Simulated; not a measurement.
```yaml
crystal:
  lattice:
    - [2.98240, 0.00000, 0.00000]
    - [0.00000, 2.98240, 0.00000]
    - [0.00000, 0.00000, 2.98240]
  atoms:
    - { symbol: V, position: [0.00000, 0.00000, 0.00000] }
    - { symbol: V, position: [0.50000, 0.50000, 0.50000] }
```

Space group Im-3m; a cell that goes back to a database of computed crystals (as listed there, or changed since), not necessarily the ambient phase; computed without spin polarisation.

All numbers below come from DFT, r2SCAN, PAW with the program's default frozen-core files, scalar-relativistic.

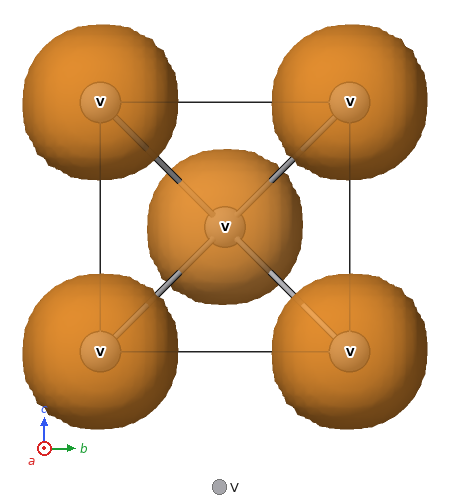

V. Isosurface of the valence electron density at 0.5 e/Å³ (orange), seen along the a axis. Sticks mark near contacts.

The density is the valence pseudo-density of a PAW calculation; it isn't the true density close to the nuclei.

### Which contacts does the surface bridge?

At this value the density breaks into separate islands; it holds about 75 % of the electrons treated as valence (semicore included). It bridges none of the near contacts. It is pinched off along the shortest V–V (2.58 Å) contacts. On the grid the lowest density along these lines, outside the cores, is 0.29 e/Å³ (V–V, 2.58 Å).

### Does the calculation make it a metal, or give it a gap?

It is metallic or semimetallic at this level of theory: no gap opens.

Cost: the run behind this needed 15 s on one thread (processor not recorded). Command: `dft run input.yaml --threads 1 --pin off --max-ram 2048MiB --backend cpu --events-out ev --progress --plain --runs-dir out`. The program was a development build.
